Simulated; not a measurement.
**MoS$_{2}$: band-structure calculation**

System: MoS$_{2}$ (3 atoms in the cell).
Method: DFT, PBE with spin-orbit coupling, plane waves, PAW.

The structure derives from an entry of the Crystallography Open Database. The geometry comes from this level: r2scan-rvv10. Figures and captions count atoms from 1; the log counts them from 0 in places.

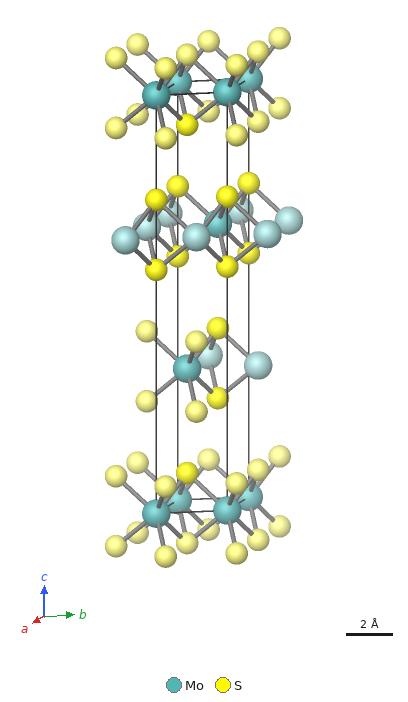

The structure as given in the input (ball-and-stick view of the cell 3 times as large as that of the calculation, set on its symmetry axes, seen slightly off an axis; neighbours outside the cell are drawn fainter).

Summary:

- outcome: converged
- space group (tolerance 0.01 Å): R3m (160)
- electrons treated: 26
- free energy: −6763.9552 eV
- Fermi energy: 11.244 eV
- gap on the k-point mesh: 0.94 eV
- net moment of the cell: 0.00 μB
- integrated absolute moment: 0.00 μB
- pressure: 2.40 GPa
- largest force (length of the vector): 0.112 eV/Å
- hardware: 2 threads of Arm Neoverse V1, 24 GiB of memory available, shared host
- wall time: 48 s (CPU time 95 s)
- peak memory: 0.67 GiB

Input:
```yaml
crystal:
  lattice:
    - [1.5875903429, 0.9165957119, 6.1939280739]
    - [-1.5875903429, 0.9165957119, 6.1939280739]
    - [0.0, -1.8331914237, 6.1939280739]
  atoms:
    - { symbol: Mo, position: [9.65174e-05, 9.65174e-05, 9.65174e-05] }
    - { symbol: S, position: [0.2497906778, 0.2497906778, 0.2497906778] }
    - { symbol: S, position: [0.4171128049, 0.4171128049, 0.4171128049] }
kpoints:
  mp_grid: { grid: [10, 10, 10] }
  band_path:
    path:
      - [0.0, 0.0, 0.0]
      - [-0.5, -0.5, -0.5]
      - [-0.5, -0.1812659678, -0.8187340322]
      - [-0.1812659678, 0.1812659678, -0.5]
      - [0.0, 0.0, -0.5]
      - [0.0, 0.3406329839, -0.3406329839]
      - [-0.3406329839, 0.0, -0.6593670161]
      - [-0.5, 0.0, -0.5]
      - [-0.179687, 0.0, 0.179688]
      - [-0.163139371, 0.163139371, -0.5]
    npoints: 1
hamiltonian:
  xc: pbe
scf:
  occupations: { method: fermi_dirac, width: 0.02 }
  n_extra_bands: 8
magnetization:
  noncollinear: true
  spin_orbit: true
output:
  forces: true
  stress: true
  eigenvalues: true
  write_density: true
  write_potential: true
  elf: true
  volumetric_format: npy
```

Launched with:
```bash
dft run input.yaml --threads 2 --pin off --max-ram 2211MiB --backend cpu --events-out ev --progress --plain --runs-dir out
```

The program's output:
```
basis.fft_grid_basis auto: the FFT boxes are laid along the combinations [[1, -1, 0], [0, 1, 0], [0, -1, 1]] of the cell's own vectors, 3.175, 6.460 and 3.175 Å long. The dense box has 24×45×24 points. Along the cell's own vectors, as sized, it would have 45×45×45, 3.52 times as many. Of the 6 symmetry operations that the crystal satisfies within crystal.symmetry.tolerance (time reversal apart; of a slab, those that keep its plane) the dense box along the cell's own vectors carries 6, and the one as laid loses 4 of those. basis.fft_grid_basis: typed keeps the cell's own vectors: state it where this run's energies or levels are differenced outside the engine with another run's, or held beside a run that keeps those vectors. Those combinations have planes normal to reciprocal vector 3, as the cell's own vectors have. Each planar average written beside output.write_density, output.write_potential has a row for each plane of the box: 24. The volumetric files lie along those combinations, not along the cell's own vectors: a cube or XSF file states them, and fields.json those of NumPy files.
scf.n_extra_bands = 8 over 26 filled bands (N_el = 26.0): the run solves 34 bands
Engine: dft, aarch64-unknown-linux-gnu
Pseudopotentials: kind: paw_fr
Pseudopotential: Mo, paw_fr, valence charge 14, recommended cutoff 420 eV (normal), Mo.paw#standard-fr
Pseudopotential: S, paw_fr, valence charge 6, recommended cutoff 420 eV (normal), S.paw#standard-fr
Functional definition: PBE
  parameter kappa = 0.804
  parameter beta = 0.06672455060314922
  exchange = pbe_x(kappa = kappa, mu = beta*pi^2/3)
  correlation = pbe_c(beta = beta)
non-collinear run that drives no moment, with spin-orbit: no starting moment large enough to seed its density (crystal.atoms[].spin), no starting occupations that ask for one, no magnetisation constraint and no magnetic field, so the semilocal B_xc is pinned to zero
Crystal: 3 atoms, lattice volume = 54.080 Å³
Basis set: ecut = 420 eV, 1035 PW (Γ), FFT grids on a1−a2, a2, −a2+a3, exchange–correlation on 48×90×48 points (8 copies of the dense FFT grid, shifted against one another)
Bands: 34, of which v1, the nominal top of the filled ones, is band 26 counted from 1 (25 counted from 0)
Symmetry: 6 space group operations + 6 with time reversal
Magnetic group: BNS 160.66 (UNI 1296), of the structure as read, at distance tolerance 3.8e-5 Å
k-points: 116 of 1000 (time reversal used)
Projection manifold: j_resolved (fully-relativistic pseudo-atomic orbitals)
Non-local potential: Mo, projectors of the file, l = 0: 3, l = 1: 4, l = 2: 4, l = 3: 2
Non-local potential: S, projectors of the file, l = 0: 2, l = 1: 4, l = 2: 4
PAW form: soft (Blöchl's): semilocal exchange-correlation on the pseudo side does not see the compensation charge
PAW one-centre angular grid: Mo, 590 points (default); XC on 64 Gauss nodes
PAW one-centre angular grid: S, 110 points (default); XC on 64 Gauss nodes
Initial density: superposition of atomic densities (chi_scale 0.1, normalization cell, long waves kept (reshape's long-wave potential 0.07 eV rms))
Initial wavefunctions: pseudopotential atomic-orbital guess
Functional: x = pbe(κ = 0.804, μ = 0.2195149727645171), c = pbe(β = 0.06672455060314922)
SCF iter   1: F=—  HF=-6764.711284 eV  |F-HF|=—  |Δ(HF+E_count)|=         —  Δρ=6.11e-2  dr2=2.52e0  dr2_m=0.00e0 (ungated)  ethr=3.10e-3  |M|=0.00e0 ∫|m|=0.00e0 μB  |m|>n=0.0e0 m-floor=0.0e0 τ_xc=0.0e0  β_m=0.30  ⟨swp⟩=8.9  Hψ=21633  notcnv=0
preconditioner: auto → none  [insulator: Δε(μ)=0.843 eV  Ē_g=8.541 eV  σ=0.020 eV  W_gap=1.00  n_scr=16 (ndim 8)  ℏωp=21.4 eV  f_vac=0.002  D(μ)=0.00/eV (n_scr^D=0)  ε∞_Penn≈7.3]
SCF iter   2: F=—  HF=-6764.059748 eV  |F-HF|=—  |Δ(HF+E_count)|=   6.52e-1  Δρ=2.74e-2  dr2=5.31e-1  dr2_m=0.00e0 (ungated)  ethr=3.10e-3  |M|=0.00e0 ∫|m|=0.00e0 μB  |m|>n=0.0e0 m-floor=0.0e0 τ_xc=0.0e0  β_m=0.35  ⟨swp⟩=2.5  Hψ=8043  notcnv=0  defer=312
SCF iter   3: F=—  HF=-6764.021747 eV  |F-HF|=—  |Δ(HF+E_count)|=   3.80e-2  Δρ=2.34e-2  dr2=4.80e-1  dr2_m=0.00e0 (ungated)  ethr=2.04e-3  |M|=0.00e0 ∫|m|=0.00e0 μB  |m|>n=0.0e0 m-floor=0.0e0 τ_xc=0.0e0  β_m=0.30  ⟨swp⟩=2.8  Hψ=6232  notcnv=0  defer=312
SCF iter   4: F=—  HF=-6763.958030 eV  |F-HF|=—  |Δ(HF+E_count)|=   6.37e-2  Δρ=1.15e-2  dr2=3.35e-2  dr2_m=0.00e0 (ungated)  ethr=1.84e-3  |M|=0.00e0 ∫|m|=0.00e0 μB  |m|>n=0.0e0 m-floor=0.0e0 τ_xc=0.0e0  β_m=0.49  ⟨swp⟩=2.0  Hψ=5549  notcnv=0  defer=311
SCF iter   5: F=—  HF=-6763.955194 eV  |F-HF|=—  |Δ(HF+E_count)|=   2.84e-3  Δρ=1.03e-3  dr2=2.53e-4  dr2_m=0.00e0 (ungated)  ethr=1.29e-4  |M|=0.00e0 ∫|m|=0.00e0 μB  |m|>n=0.0e0 m-floor=0.0e0 τ_xc=0.0e0  β_m=0.65  ⟨swp⟩=2.5  Hψ=5738  notcnv=0  defer=311
SCF iter   6: F=—  HF=-6763.955251 eV  |F-HF|=—  |Δ(HF+E_count)|=   5.76e-5  Δρ=2.30e-4  dr2=3.39e-5  dr2_m=0.00e0 (ungated)  ethr=9.72e-7  |M|=0.00e0 ∫|m|=0.00e0 μB  |m|>n=0.0e0 m-floor=0.0e0 τ_xc=0.0e0  β_m=0.64  ⟨swp⟩=2.1  Hψ=6617  notcnv=0  defer=311
SCF iter   7: F=—  HF=-6763.955264 eV  |F-HF|=—  |Δ(HF+E_count)|=   1.26e-5  Δρ=2.03e-4  dr2=8.09e-5  dr2_m=0.00e0 (ungated)  ethr=1.31e-7  |M|=0.00e0 ∫|m|=0.00e0 μB  |m|>n=0.0e0 m-floor=0.0e0 τ_xc=0.0e0  β_m=0.46  ⟨swp⟩=2.2  Hψ=6178  notcnv=0  defer=311  recentre
SCF iter   8: F=—  HF=-6763.955249 eV  |F-HF|=—  |Δ(HF+E_count)|=   1.50e-5  Δρ=7.05e-5  dr2=9.96e-7  dr2_m=0.00e0 (ungated)  ethr=1.31e-7  |M|=0.00e0 ∫|m|=0.00e0 μB  |m|>n=0.0e0 m-floor=0.0e0 τ_xc=0.0e0  β_m=0.57  ⟨swp⟩=2.0  Hψ=5558  notcnv=0  defer=311
SCF iter   9: F=-6763.955249 eV  HF=-6763.955249 eV  |F-HF|=7.17e-9  |Δ(HF+E_count)|=   4.91e-7  Δρ=7.66e-6  dr2=1.29e-8  dr2_m=0.00e0 (ungated)  ethr=3.85e-10  |M|=0.00e0 ∫|m|=0.00e0 μB  |m|>n=0.0e0 m-floor=0.0e0 τ_xc=0.0e0  ⟨swp⟩=12.9  Hψ=28588  notcnv=0
SCF 1 converged in 9 iterations: F = -6763.955249 eV  dr2 = 1.29e-8
  greatest PAW one-centre occupation: 0.998 electrons in one spin orbital (limit 2), on the Mo atom at site 0 (counted from 0), in its partial waves of l = 0
NSCF: frozen V_eff on 10 k-points
SCF converged after 9 iterations
Magnetization: |M| = 0.0000 μB,  M = (+0.0000, +0.0000, +0.0000) μB
Absolute magnetization: 0.0000 μB (∫|m|)
  site 0: m = (+0.0000, +0.0000, +0.0000) μB, |m| = 0.0000 μB  (R = 0.99 Å)
  site 1: m = (+0.0000, +0.0000, +0.0000) μB, |m| = 0.0000 μB  (R = 0.99 Å)
  site 2: m = (+0.0000, +0.0000, +0.0000) μB, |m| = 0.0000 μB  (R = 0.99 Å)
Free energy (F): -6763.955249 eV
Harris-Foulkes:  -6763.955249 eV  (|F-HF|=7.17e-9)
Internal energy: -6763.955249 eV  (E = F + TS)
E sigma→0 (E₀):  -6763.955249 eV
Fermi energy:    11.244189 eV
--- Per-component energies (eV) ---
  E_band       = -160.437761
  E_kinetic    = 656.254601
  E_local      = -1998.665227  (includes V_loc(G=0)·N_el)
  E_nonlocal   = 198.839880
  E_hartree    = 770.798206
  E_xc         = -378.618621
  E_vxc        = -405.176116  (∫ρ·V_xc dr)
  E_paw        = -4402.516350  (= ΣΔE_a)
  E_vpaw       = -153.286964  (= ΣTr[D̂ρ^β])
  E_aug_tail   = 0.000043  (compensation charges beyond the density's cutoff)
  E_ewald      = -1610.047783
  E_smearing   = -0.000000  (= −TS)
  E_closure    = 0.000000  (closes the sum)
  Σ components = -6763.955249   (vs F -6763.955249, Δ=0.00e0)
--- Forces (eV/Å), atoms counted from 1 ---
  atom   1  Mo     0.00000000     0.00000000     0.00116796
  atom   2  S      0.00000000    -0.00000000    -0.11155027
  atom   3  S     -0.00000000     0.00000000     0.11041512
  max |Σ_I F_I| component: 3.28e-5 eV/Å
--- Stress (GPa, compression-positive) ---
        1.935629       0.000000       0.000000
        0.000000       1.935629       0.000000
        0.000000       0.000000       3.319687
  P = ⅓ Tr σ = 2.3970 GPa (23.970 kbar)
--- Band table (eV; the first three rows and the last of 116) ---
  k-point 0: bands = ["-50.7534", "-50.7534", "-26.4857", "-26.4857", "-24.0558", "-24.0558", "-23.9016", "-23.9016", "-4.1963", "-4.1963", "-2.5448", "-2.5448", "3.9242", "3.9242", "7.3982", "7.3982", "7.4640", "7.4640", "8.4894", "8.4894", "8.5752", "8.5752", "9.5335", "9.5335", "9.6601", "9.6601", "12.7657", "12.7657", "12.8470", "12.8470", "13.1874", "13.1874", "13.1893", "13.1893"]
  k-point 1: bands = ["-50.7497", "-50.7497", "-26.4958", "-26.4958", "-24.0603", "-24.0603", "-23.9259", "-23.9259", "-4.0448", "-4.0448", "-2.4968", "-2.4968", "4.1008", "4.1010", "7.1100", "7.1106", "7.5889", "7.5893", "8.0112", "8.0139", "8.3028", "8.3033", "9.5596", "9.5661", "9.7911", "9.7946", "12.6774", "12.7151", "12.7345", "12.7732", "12.9875", "13.0255", "13.0685", "13.1061"]
  k-point 2: bands = ["-50.7400", "-50.7400", "-26.5229", "-26.5229", "-24.0811", "-24.0810", "-23.9784", "-23.9783", "-3.6234", "-3.6231", "-2.3634", "-2.3629", "4.5162", "4.5175", "6.4443", "6.4480", "7.1351", "7.1434", "7.7906", "7.7932", "8.0146", "8.0175", "9.3685", "9.3727", "9.5451", "9.5512", "12.0878", "12.1013", "12.6910", "12.6947", "13.0435", "13.0463", "13.5588", "13.5641"]
  k-point 115: bands = ["-50.7534", "-50.7534", "-26.4858", "-26.4858", "-24.0559", "-24.0559", "-23.9017", "-23.9017", "-3.9573", "-3.9573", "-2.9440", "-2.9440", "4.8829", "4.8829", "7.3401", "7.3401", "7.3847", "7.3847", "7.4614", "7.4614", "8.5188", "8.5188", "8.6026", "8.6026", "10.7861", "10.7861", "12.8549", "12.8549", "12.9277", "12.9277", "13.0648", "13.0648", "13.0704", "13.0704"]
```

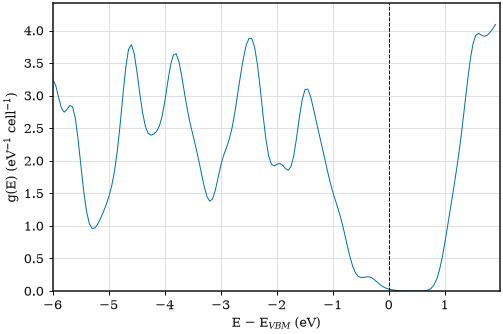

Density of states (the curve is built from the levels of the k mesh with Gaussians 0.3 eV wide, which also blur the band edges), with energies from the valence-band top. There is a gap of 0.94 eV on the k-point mesh. The curves stop near 1.5 eV above the Fermi level, where the computed bands end. Small ripples come from the finite k-point mesh.

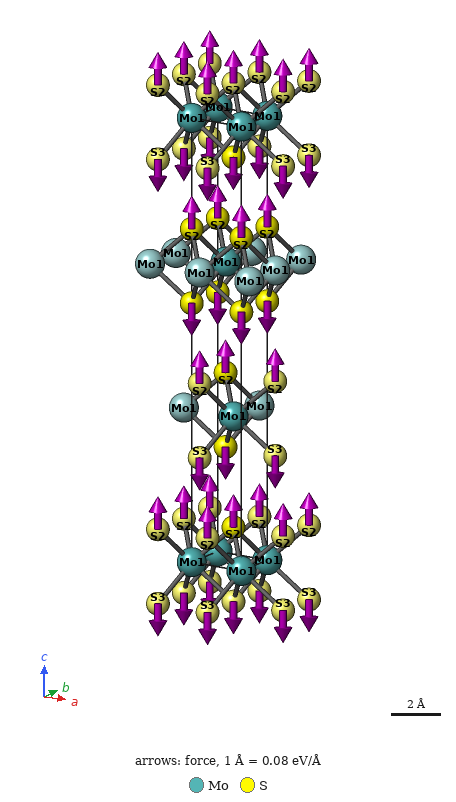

Forces on the atoms as pink arrows (ball-and-stick view of the cell 3 times as large as that of the calculation, set on its symmetry axes, seen slightly off an axis; neighbours outside the cell are drawn fainter; atoms are numbered from 1 in the order of the input); the smallest are left out. The largest act on S2, S3 (0.11 eV/Å). The geometry is not a stationary point of this energy.

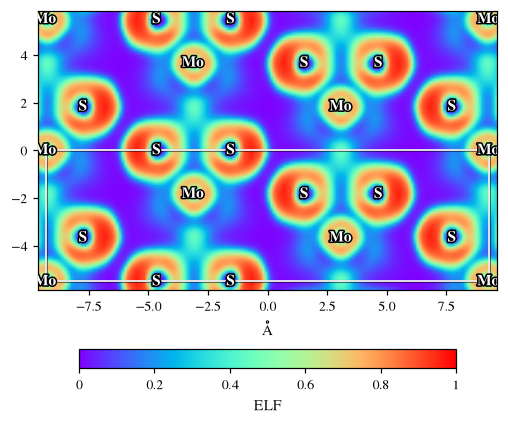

Electron localisation function on the (110) plane of the conventional cell. The section cuts through Mo and S sites. Mo–S (2.40 Å): the ELF is about 0.45 at the midpoint. The strong features right at Mo lie inside the PAW spheres (semicore, d or f shells) and say nothing about bonding. In a PAW calculation such maps are meaningful between the atoms, not at the nuclei.

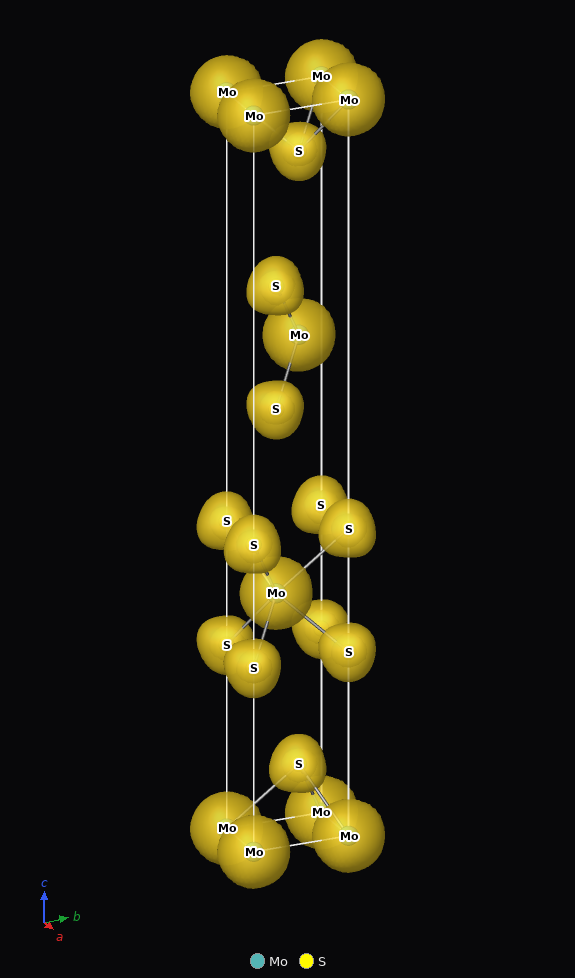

Isosurface of the valence charge density (pseudo) at 1 e/Å³ (yellow), seen slightly off an axis. Sticks mark near contacts. The outline is the cell set on symmetry axes. At this value the density breaks into separate islands; it holds about 45 % of the electrons treated as valence (semicore included). It is pinched off along the Mo–S (2.40 Å) contacts. On the grid the lowest density along these lines, outside the cores, is 0.61 e/Å³ (Mo–S, 2.40 Å).
